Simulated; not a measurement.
**Geometry relaxation, with input and output: SnO (part 3 of 3)**

Continued. System: SnO (slab, 8 atoms in the cell). Method: DFT PBE+D3(BJ), scalar-relativistic, plane waves, PAW, PAW set soft_1, no spin polarisation; cutoff 420 eV, 7×7×1 k-mesh, Gaussian smearing of 0.05 eV. The structure derives from a Materials Project entry. The input holds or restrains some coordinates.

```
WARN: The output density's exchange-correlation potential varies sharply where the density is thin. Do not read a vacuum level from v_tot or v_xc, or from such a field of the output density. On a cell that repeats whose density bears no net charge and no dipole along the vacuum's axis use v_es (v_loc + v_h of the components); under efield.dipole_correction with no amplitude use v_es + v_field, which holds any external_charges[].barrier, or the levels of the report's work_function block, which leave it out; under a non-zero efield.amplitude the vacuum is tilted and has no level; on a cell that repeats and bears such a dipole with no correction it is tilted too, and efield.dipole_correction with no amplitude gives each side of its ramp a level where efield: is served; in a cell that repeats whose density bears a net charge (total_charge, or a fill off its count) it is curved and has none; of a slab under crystal.periodic whose density bears no net charge use v_es, which has a level on each side, short of where the two are joined; of another it falls or rises all the way out and has none; of a slab beside external_charges read slab_vacuum_level instead, which it has where they leave it neutral. The grid or the basis barely resolves most such structure, and the values can differ between equally converged runs; as a rule a tighter scf.convergence.dr2_threshold does not remove it. Where the density itself ripples (under the LDA too) a higher basis.ecutwfc lessens it. The files hold the spikes' plane waves up to the density's cutoff. Files: v_tot_of_output_density and the like, and their columns of v_z.tsv (output.write_potential); v_xc_of_output_density and the like, and their columns of v_comp_z.tsv (output.write_potential_components). Measured: with its Gaussian average of σ = 0.25 Å subtracted twice, the exchange-correlation potential is over 0.1 eV at 128 of the grid points where the equally averaged density (valence and model cores) is under 1e-3 e/Å³, and 0.338 eV at the most among them, at an averaged density of 1.3e-7 e/Å³. The input density's (outcome.potential() and, of a run that writes arrays, v_tot and v_xc) is over 0.1 eV, so measured, at 70 points of its own thin density, 0.247 eV at the most. See output.write_potential in the manual, Limitations
SCF converged after 6 iterations
Free energy (F): -26368.092553 eV
Harris-Foulkes:  -26368.092553 eV  (|F-HF|=8.59e-10)
Internal energy: -26368.092553 eV  (E = F + TS)
E sigma→0 (E₀):  -26368.092553 eV
Fermi energy:    2.260540 eV
Dipole field:    D = -0.000015 V/Å  (p = -0.000028 e·Å, saw-weighted, corrected)
Work function:   Φ+ = 3.9069 eV   Φ− = 3.9065 eV
Levels:          The Fermi level and band energies are counted from a zero that moves with the ramp; work functions are not
--- Per-component energies (eV) ---
  E_band       = -990.171524
  E_kinetic    = 1342.008500
  E_local      = -40230.855712  (includes V_loc(G=0)·N_el)
  E_nonlocal   = 790.044019
  E_hartree    = 19627.665040
  E_xc         = -788.170880
  E_vxc        = -683.513551  (∫ρ·V_xc dr)
  E_paw        = -18126.168503  (= ΣΔE_a)
  E_vpaw       = -1463.186276  (= ΣTr[D̂ρ^β])
  E_aug_tail   = 0.004187  (compensation charges beyond the density's cutoff)
  E_efield     = 0.000000  (sawtooth field / dipole correction)
  E_vefield    = -0.000179  (∫n·V_field dr)
  E_ewald      = 11018.619042
  E_disp       = -1.238246  (pairwise vdW)
  E_smearing   = -0.000000  (= −TS)
  E_closure    = -0.000000  (closes the sum)
  Σ components = -26368.092553   (vs F -26368.092553, Δ=0.00e0)
--- Forces (eV/Å), atoms counted from 1 ---
  atom   1  Sn     0.00000000    -0.00509395    -0.00054930
  atom   2  O      0.00000000    -0.02497134    -0.00013105
  atom   3  O      0.00000000     0.00988581    -0.00003792
  atom   4  Sn     0.00000000    -0.03010256     0.00051715
  atom   5  Sn     0.00000000     0.03010319     0.00001319
  atom   6  O      0.00000000    -0.00988572    -0.00011288
  atom   7  O      0.00000000     0.02497120    -0.00001880
  atom   8  Sn     0.00000000     0.00509420     0.00039277
  max |Σ_I F_I| component: 7.32e-5 eV/Å
--- Band table (eV; the first three rows and the last of 16) ---
  k-point 0: bands = ["-19.8130", "-19.8128", "-19.4521", "-19.4520", "-19.4098", "-19.4092", "-19.4092", "-19.4091", "-19.3989", "-19.3988", "-19.3663", "-19.3662", "-19.3638", "-19.3619", "-19.3350", "-19.3329", "-19.3278", "-19.3273", "-19.3272", "-19.3272", "-17.8819", "-17.8812", "-15.3800", "-15.3799", "-6.1830", "-6.0882", "-3.8824", "-3.8813", "-3.8811", "-3.8800", "-3.1442", "-2.7864", "-1.3000", "-1.2992", "-0.8947", "-0.8941", "-0.8939", "-0.8934", "0.4184", "1.0073", "3.6013", "3.9491", "3.9493", "4.8837", "5.9190", "6.2789", "6.3742", "6.3798"]
  k-point 1: bands = ["-19.8036", "-19.8035", "-19.4523", "-19.4521", "-19.4123", "-19.4118", "-19.4086", "-19.4084", "-19.4031", "-19.4030", "-19.3938", "-19.3932", "-19.3638", "-19.3636", "-19.3573", "-19.3555", "-19.3283", "-19.3277", "-19.3201", "-19.3182", "-17.7196", "-17.7189", "-15.4755", "-15.4754", "-6.1274", "-6.0429", "-3.8825", "-3.8724", "-3.7555", "-3.7533", "-3.3445", "-3.1067", "-1.5346", "-1.5106", "-1.0716", "-1.0704", "-0.9316", "-0.7882", "0.4711", "1.0292", "4.0743", "4.3500", "4.3640", "5.2208", "5.5286", "5.7301", "6.1751", "6.4581"]
  k-point 2: bands = ["-19.7775", "-19.7773", "-19.5452", "-19.5449", "-19.4179", "-19.4176", "-19.4123", "-19.4121", "-19.4077", "-19.4076", "-19.4052", "-19.4047", "-19.3566", "-19.3562", "-19.3404", "-19.3386", "-19.3310", "-19.3305", "-19.3162", "-19.3142", "-17.3083", "-17.3076", "-15.7629", "-15.7628", "-5.9442", "-5.8826", "-4.0330", "-3.9413", "-3.7244", "-3.7001", "-3.3910", "-3.3891", "-1.9340", "-1.9212", "-1.5459", "-1.5448", "-0.8404", "-0.4988", "0.5293", "0.9827", "4.2608", "4.6690", "4.6966", "4.9848", "5.2801", "5.7743", "6.0925", "6.4993"]
  k-point 15: bands = ["-19.7481", "-19.7477", "-19.7338", "-19.7334", "-19.4196", "-19.4194", "-19.4170", "-19.4169", "-19.3871", "-19.3869", "-19.3842", "-19.3841", "-19.3238", "-19.3232", "-19.3209", "-19.3204", "-19.3086", "-19.3074", "-19.3068", "-19.3042", "-16.3312", "-16.3308", "-16.2012", "-16.2009", "-6.6435", "-6.6324", "-6.5107", "-6.4995", "-3.2563", "-3.2316", "-3.0203", "-3.0098", "-0.5083", "-0.5069", "-0.2753", "-0.2750", "-0.2679", "0.0658", "0.1346", "0.3975", "3.6424", "3.8792", "3.9813", "4.2081", "5.6019", "5.7674", "6.1407", "6.2277"]
--- Relaxed structure (6 steps of the walk, 6 accepted, 0 SCFs on fresh bases) ---
  F+E_penalty+E_count = -26368.09255311 eV   max|allowed force component| = 5.172e-4 eV/Å
  atoms:
    - { symbol: Sn, position: [0.75, 0.25, 0.20246483269999999] }
    - { symbol: O, position: [0.25, 0.25, 0.25558809695234036] }
    - { symbol: O, position: [0.75, 0.75, 0.2555911842493523] }
    - { symbol: Sn, position: [0.25, 0.75, 0.3087028398059433] }
    - { symbol: Sn, position: [0.25, 1.0, 0.4973313722234644] }
    - { symbol: O, position: [0.75, 1.0, 0.5504444992738304] }
    - { symbol: O, position: [0.25, 0.5, 0.5504475809074398] }
    - { symbol: Sn, position: [0.75, 0.5, 0.6035711556327658] }
```

### Trajectory as extended XYZ (Å, eV, eV/Å), 6 frames, from step=1 to step=6
```
8
Lattice="3.8202 0.0000 0.0000 0.0000 3.8202 0.0000 0.0000 0.0000 22.2261" Properties=species:S:1:pos:R:3:forces:R:3 step=1 energy=-26368.08598
Sn    2.8651    0.9550    4.5000    0.0000  -0.0026   0.0021
O     0.9550    0.9550    5.6810    0.0000  -0.0128   0.0031
O     2.8651    2.8651    5.6810    0.0000   0.0050   0.0032
Sn    0.9550    2.8651    6.8621    0.0000  -0.0133   0.0311
Sn    0.9550    3.8202   11.3436    0.0000   0.0133  -0.0311
O     2.8651    3.8202   12.5247    0.0000  -0.0050  -0.0036
O     0.9550    1.9101   12.5247    0.0000   0.0128  -0.0035
Sn    2.8651    1.9101   13.7057    0.0000   0.0026  -0.0012
8
Lattice="3.8202 0.0000 0.0000 0.0000 3.8202 0.0000 0.0000 0.0000 22.2261" Properties=species:S:1:pos:R:3:forces:R:3 step=2 energy=-26368.08938
Sn    2.8651    0.9550    4.5000    0.0000  -0.0033   0.0664
O     0.9550    0.9550    5.6846    0.0000  -0.0163  -0.0009
O     2.8651    2.8651    5.6846    0.0000   0.0064  -0.0008
Sn    0.9550    2.8651    6.8687    0.0000  -0.0181  -0.0357
Sn    0.9550    3.8202   11.2433    0.0000   0.0181   0.0150
O     2.8651    3.8202   12.4265    0.0000  -0.0064  -0.0119
O     0.9550    1.9101   12.4265    0.0000   0.0163  -0.0118
Sn    2.8651    1.9101   13.6083    0.0000   0.0033  -0.0201
8
Lattice="3.8202 0.0000 0.0000 0.0000 3.8202 0.0000 0.0000 0.0000 22.2261" Properties=species:S:1:pos:R:3:forces:R:3 step=3 energy=-26368.09250
Sn    2.8651    0.9550    4.5000    0.0000  -0.0052   0.0289
O     0.9550    0.9550    5.6824    0.0000  -0.0253  -0.0036
O     2.8651    2.8651    5.6825    0.0000   0.0100  -0.0033
Sn    0.9550    2.8651    6.8642    0.0000  -0.0306  -0.0237
Sn    0.9550    3.8202   11.0500    0.0000   0.0306   0.0225
O     2.8651    3.8202   12.2319    0.0000  -0.0100  -0.0100
O     0.9550    1.9101   12.2319    0.0000   0.0253  -0.0096
Sn    2.8651    1.9101   13.4125    0.0000   0.0052  -0.0013
8
Lattice="3.8202 0.0000 0.0000 0.0000 3.8202 0.0000 0.0000 0.0000 22.2261" Properties=species:S:1:pos:R:3:forces:R:3 step=4 energy=-26368.09255
Sn    2.8651    0.9550    4.5000    0.0000  -0.0051   0.0027
O     0.9550    0.9550    5.6809    0.0000  -0.0248  -0.0007
O     2.8651    2.8651    5.6810    0.0000   0.0098  -0.0005
Sn    0.9550    2.8651    6.8616    0.0000  -0.0299  -0.0010
Sn    0.9550    3.8202   11.0569    0.0000   0.0299   0.0021
O     2.8651    3.8202   12.2375    0.0000  -0.0098  -0.0017
O     0.9550    1.9101   12.2376    0.0000   0.0248  -0.0015
Sn    2.8651    1.9101   13.4183    0.0000   0.0051   0.0006
8
Lattice="3.8202 0.0000 0.0000 0.0000 3.8202 0.0000 0.0000 0.0000 22.2261" Properties=species:S:1:pos:R:3:forces:R:3 step=5 energy=-26368.09255
Sn    2.8651    0.9550    4.5000    0.0000  -0.0051   0.0027
O     0.9550    0.9550    5.6809    0.0000  -0.0248  -0.0007
O     2.8651    2.8651    5.6810    0.0000   0.0098  -0.0006
Sn    0.9550    2.8651    6.8616    0.0000  -0.0299  -0.0010
Sn    0.9550    3.8202   11.0569    0.0000   0.0299   0.0020
O     2.8651    3.8202   12.2375    0.0000  -0.0098  -0.0016
O     0.9550    1.9101   12.2376    0.0000   0.0248  -0.0015
Sn    2.8651    1.9101   13.4183    0.0000   0.0051   0.0006
8
Lattice="3.8202 0.0000 0.0000 0.0000 3.8202 0.0000 0.0000 0.0000 22.2261" Properties=species:S:1:pos:R:3:forces:R:3 step=6 energy=-26368.09255
Sn    2.8651    0.9550    4.5000    0.0000  -0.0051  -0.0005
O     0.9550    0.9550    5.6807    0.0000  -0.0250  -0.0001
O     2.8651    2.8651    5.6808    0.0000   0.0099   0.0000
Sn    0.9550    2.8651    6.8613    0.0000  -0.0301   0.0005
Sn    0.9550    3.8202   11.0537    0.0000   0.0301   0.0000
O     2.8651    3.8202   12.2342    0.0000  -0.0099  -0.0001
O     0.9550    1.9101   12.2343    0.0000   0.0250   0.0000
Sn    2.8651    1.9101   13.4150    0.0000   0.0051   0.0004
```

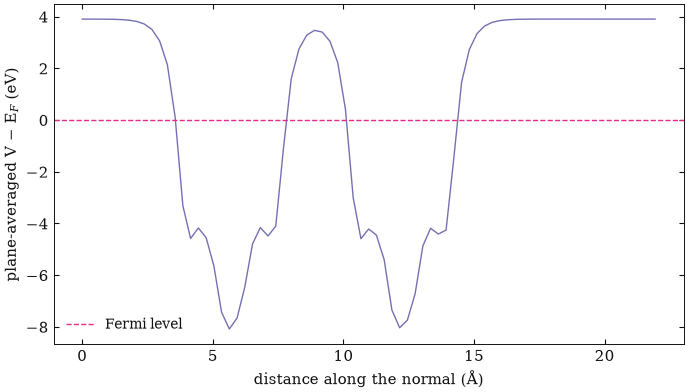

Plane average of the electrostatic potential energy of an electron across the cell, from the Fermi level. The vacuum level lies 3.91 eV above the Fermi level.

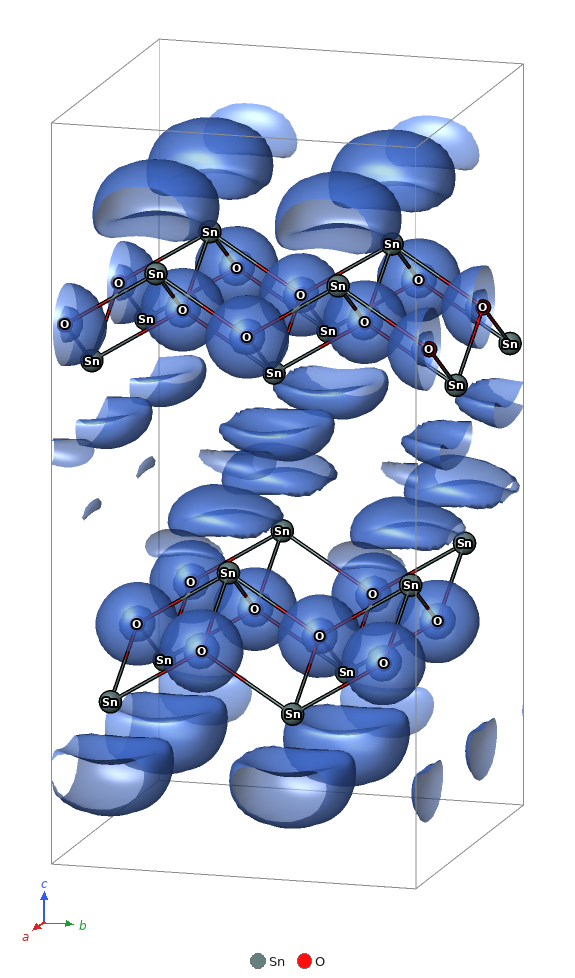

Isosurface of the electron localisation function at 0.7 (blue), seen slightly off an axis. Only the valence region is drawn (cores and ρ < 0.01 e/Å³ removed). Sticks mark near contacts. Counts are for one cell; the picture repeats the cell along the surface. Profiles from the grid: Sn–O (2.25 Å): the ELF is about 0.20 at the midpoint. The plotted fields are those of the smooth pseudo-waves, so they aren't physical inside the PAW spheres.

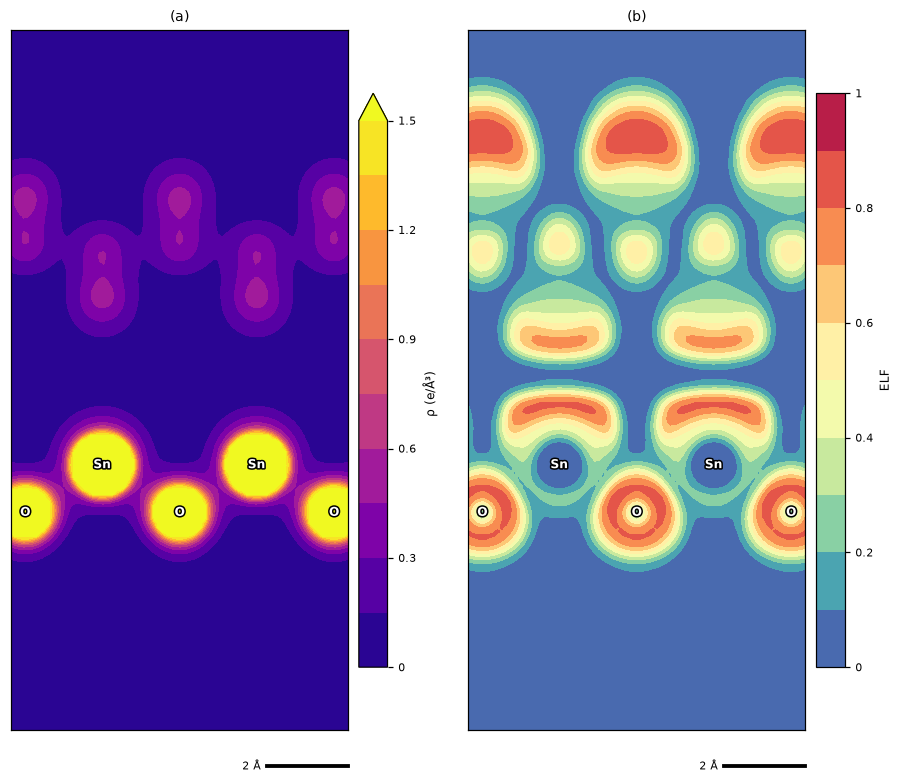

(a) valence pseudo-density; (b) electron localisation function on the (010) plane of the calculation cell, a cut from vacuum to vacuum. Sn–O (2.25 Å): ρ is about 0.44 e/Å³ halfway; the ELF is about 0.20 at the midpoint. The density dies away to nearly zero in the vacuum.

The run was set up as follows.

### Input file
```yaml
crystal:
  lattice:
    - [3.8201630995, 0.0, 0.0]
    - [0.0, 3.8201630995, 0.0]
    - [0.0, 0.0, 22.2260821294]
  atoms:
    - { symbol: Sn, position: [0.75, 0.25, 0.2024648327] }
    - { symbol: O, position: [0.25, 0.25, 0.255600357] }
    - { symbol: O, position: [0.75, 0.75, 0.255600357] }
    - { symbol: Sn, position: [0.25, 0.75, 0.3087409609] }
    - { symbol: Sn, position: [0.25, 1.0, 0.5103748521] }
    - { symbol: O, position: [0.75, 1.0, 0.5635158198] }
    - { symbol: O, position: [0.25, 0.5, 0.5635158198] }
    - { symbol: Sn, position: [0.75, 0.5, 0.6166487538] }
basis:
  ecutwfc: 420
kpoints:
  mp_grid: { grid: [7, 7, 1] }
hamiltonian:
  xc: pbe
  pseudopotentials: { kind: paw, paw: { folder: soft_1 } }
  dispersion: d3bj
scf:
  occupations: { method: gaussian, width: 0.05 }
output:
  forces: true
  eigenvalues: true
  write_density: true
  write_potential: true
  elf: true
  volumetric_format: npy
relax:
  adjacent_minimum: "off"
  f_tol: 0.003
  max_steps: 20
  constraints: [{ site: 0 }, { sites: [1, 2, 3, 4, 5, 6, 7], fix: xy }]
efield:
  axis: 3
  dipole_correction: true
  ramp_width: 0.04
```

Launched with:
```bash
dft run input.yaml --threads 2 --pin off --max-ram 6144MiB --backend cpu --events-out ev --progress --plain --runs-dir out
```

### Key numbers

| quantity | value |
| --- | --- |
| outcome | converged under the restraints of the input |
| electrons treated | 80 |
| free energy | −26368.0926 eV |
| vacuum level above the Fermi level, top face | 3.91 eV |
| vacuum level above the Fermi level, bottom face | 3.91 eV |
| Fermi energy | 2.261 eV |
| gap on the k-point mesh | 2.44 eV |
| final volume | 324.36 Å³ |
| vacuum level above the Fermi level (upper face) | 3.91 eV |
| largest force (length of the vector) at the end, held atoms and coordinates included | 0.030 eV/Å |
| hardware | 2 threads of Arm Neoverse N1, 98 GiB of memory available, shared host |
| wall time | 2.8 min (CPU time 5.4 min) |
| peak memory | 0.59 GiB |

### Remarks

Warnings of the run: the exchange-correlation potential is rough where the density is thin.
